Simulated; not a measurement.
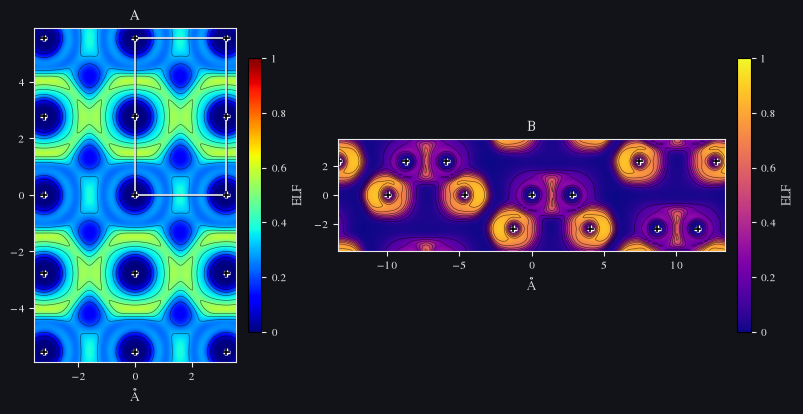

The electron localisation function of 2 systems, each on a plane through atoms (crosses mark nuclei in the plane).

Method: DFT r2SCAN, scalar-relativistic, plane waves, PAW.

System 1: InSb, the (010) plane of the conventional cell. Space group P4/mmm; a cell that goes back to a database of computed crystals (as listed there, or changed since), not necessarily the ambient phase; computed pressure about 2 GPa in this cell.

```
In Sb
1.0
     3.22862    0.00000    0.00000
     0.00000    3.22862    0.00000
     0.00000    0.00000    5.54846
In Sb
1 1
Direct
  0.00000 0.00000 0.00000
  0.00000 0.00000 0.50000
```

System 2: InSe, the (110) plane of the conventional cell. Space group R3m.

```
In Se
1.0
     4.04354    0.00000    0.00000
    -2.02177    3.50181    0.00000
     0.00000    0.00000   26.05837
In Se
6 6
Cartesian
  0.0000 0.0000 0.0625
  2.0218 1.1673 8.7488
  0.0000 2.3346 17.4349
  0.0000 0.0000 2.8607
  2.0218 1.1673 11.5467
  0.0000 2.3346 20.2328
  0.0000 2.3346 7.4902
  0.0000 0.0000 16.1763
  2.0218 1.1673 24.8623
  2.0218 1.1673 4.1193
  0.0000 2.3346 12.8053
  0.0000 0.0000 21.4916
```

Which map belongs to which system?

Panel A is system 1, InSb: the plane holds In and Sb. In–Sb (2.77 Å): the ELF reaches about 0.60 near the midpoint. Panel B is system 2, InSe: the plane holds In and Se. In–Se (2.65 Å): the ELF is about 0.55 at the midpoint.

Cost: one of the runs behind this, the r2SCAN single point (2 atoms in its input), took 42 s (wall time) on one thread of Intel Xeon 6975P-C (Granite Rapids), with a peak memory of 0.95 GiB. Command: `dft run input.yaml --threads 1 --pin off --max-ram 2560MiB --backend cpu --events-out ev --progress --plain --runs-dir out`. The host was shared, and the program was a development build.
